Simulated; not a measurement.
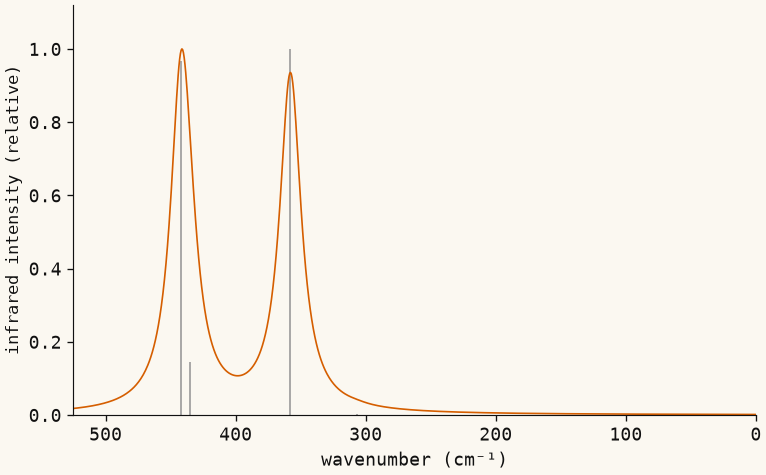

Plotted: infrared spectrum of the zone-centre phonons for WS₂, space group R3m (No. 160). Lines are broadened by Lorentzians of 20 cm⁻¹ full width; the spectrum is scaled to its strongest line. These are zero-field (TO) frequencies; inactive modes don't show.

Structure:
```
CELL_PARAMETERS angstrom
1.56113 0.90132 5.75058
-1.56113 0.90132 5.75058
0.00000 -1.80264 5.75058
ATOMIC_POSITIONS crystal
W 0.99938 0.99938 0.99938
S 0.75718 0.75718 0.75718
S 0.57473 0.57473 0.57473
```

Calculation: infrared-active and silent optical phonons at the zone centre of an insulator with atoms at rest in the given cell, intensity summed over the level, zero macroscopic field, imaginary frequencies are negative; PAW. Level: PBE with D3(BJ), no spin polarisation.

```json
{"setting": "wave cutoff", "value": "420 eV"}
{"setting": "k mesh", "value": "12×12×12"}
{"setting": "occupations", "value": "fixed"}
{"setting": "pressure", "value": "5 GPa"}
```

Which are the strongest infrared lines?

Answer. The strongest infrared line is at 357.9 cm⁻¹, followed by 441.8 (97 % of it) and 435.4 (15 % of it).

Keep in mind: a crossing between the sampled k points may be missed; gap may have closed between mesh points.

Cost: the PBE+D3(BJ) phonon run behind this took 14 min of wall time on one thread of Arm Neoverse V1, with a peak memory of 1.7 GiB. Launch command: `dft run input.yaml --threads 1 --pin off --max-ram 3072MiB --backend cpu --events-out ev --progress --plain --runs-dir out`. The host was shared with other jobs. The program was a development build.
